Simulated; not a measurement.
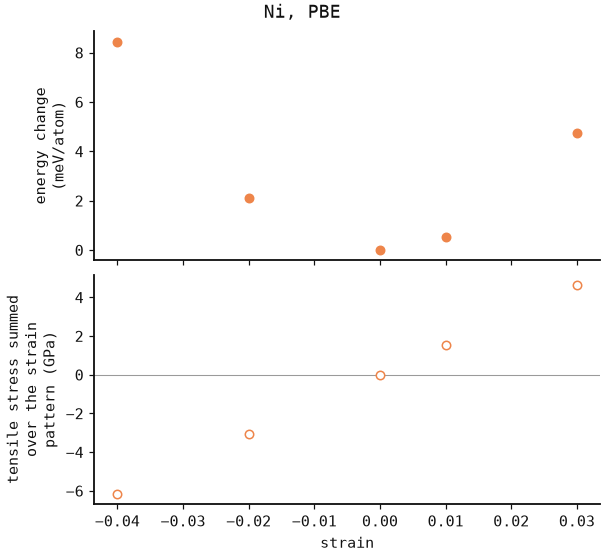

Figure. Energy change and tensile stress summed over the strain pattern against strain for Ni, space group Im-3m (No. 229).

The energy rises on both sides of the starting structure, which is therefore the lowest of these points. The energy change is 8.44 meV/atom at strain −0.04 and 4.75 meV/atom at 0.03; the lowest computed point is at strain 0.00 (0.00 meV/atom), and no other minimum shows among the points. The tensile stress summed over the strain pattern rises from −6.2 GPa at strain −0.04 to 4.6 GPa at 0.03, and changes sign near 0.00.

Method: homogeneous strain of a crystal along one Voigt pattern with engineering shear, fractional coordinates fixed, by plane-wave density functional theory with PAW datasets, free energies less that of the undisturbed cell; scalar-relativistic. Level: PBE, collinear spin.

```csv
setting,value
wave cutoff,420 eV
k mesh,30×30×30
occupations,Gaussian
smearing width,0.15 eV
k shift,"(0, 0, 0) (mesh steps)"
start,relaxed
strain pattern,"(0, 0, 0, 0, 1, 0) (xx yy zz yz xz xy with engineering shear)"
```

The given structure:
```xyz
1
Lattice="-1.4002 1.4002 1.4002 1.4002 -1.4002 1.4002 1.4002 1.4002 -1.4002" Properties=species:S:1:pos:R:3 pbc="T T T"
Ni    0.0000    0.0000    0.0000
```

Keep in mind: state may not be the lowest.

Time and hardware: 5 of the runs behind this (PBE single point) took 14 to 66 s of wall time each (median 60 s), on one thread of AMD EPYC 9R45 (Zen 5). Launch command: `dft run input.yaml --threads 1 --pin off --max-ram 2560MiB --backend cpu --events-out ev --progress --plain --runs-dir out`. The hosts were shared with other jobs. The program was a development build.
